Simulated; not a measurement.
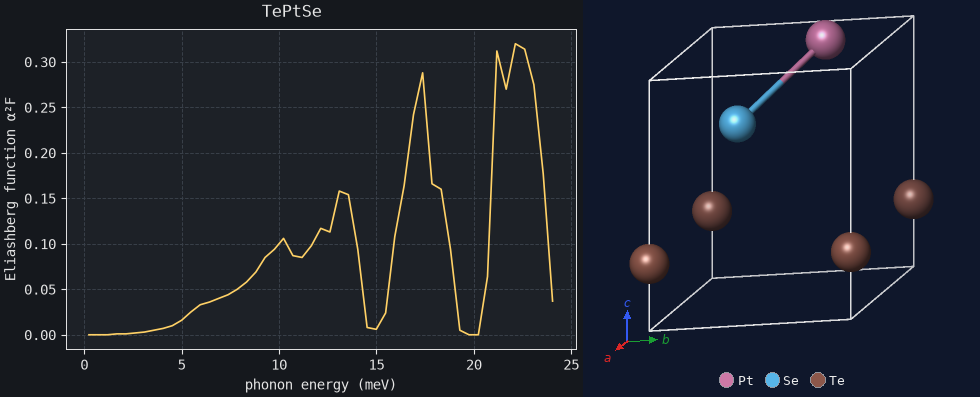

The figure shows the Eliashberg function α²F against phonon energy for TePtSe, space group P3m1 (No. 156). The cell is drawn beside the plot.

Structure:
```yaml
crystal:
  lattice:
    - [3.91599, 0.00000, 0.00000]
    - [-1.95799, 3.39135, 0.00000]
    - [0.00000, 0.00000, 4.93991]
  atoms:
    - { symbol: Pt, position: [0.33333, 0.66667, 0.99048] }
    - { symbol: Se, position: [0.66667, 0.33333, 0.74091] }
    - { symbol: Te, position: [0.00000, 0.00000, 0.26861] }
```

Computed with an electronic-structure code: plane-wave density functional theory, PAW datasets, Methfessel-Paxton smearing 0.2 eV: Eliashberg function alpha2F from a displaced supercell, averaged over each step of the axis. Level: PBEsol, no spin polarisation.

PAW set soft_2; wave cutoff 420 eV; k mesh 10×10×8; supercell (2, 2, 2); fine mesh 20×20×16.

### Where are the peaks of the Eliashberg function, and where does it end?

The strongest peak lies near 22.1 meV, with others near 13.1, 17.4 and 21.2 meV; the spectrum ends near 24.3 meV.

Note: no spin-orbit coupling, which matters for these elements; not converged in the fine mesh; small supercell, couplings not converged in it.

Cost: the PBEsol phonon run behind this took 5.7 min on 8 threads of Intel Xeon Platinum 8488C (Sapphire Rapids), with a peak memory of 6.9 GiB. The command was `dft run input.yaml --threads 8 --pin off --max-ram 15360MiB --backend cpu --events-out ev --progress --plain --runs-dir out`. The host was shared, so the time is rough. The program was a development build.
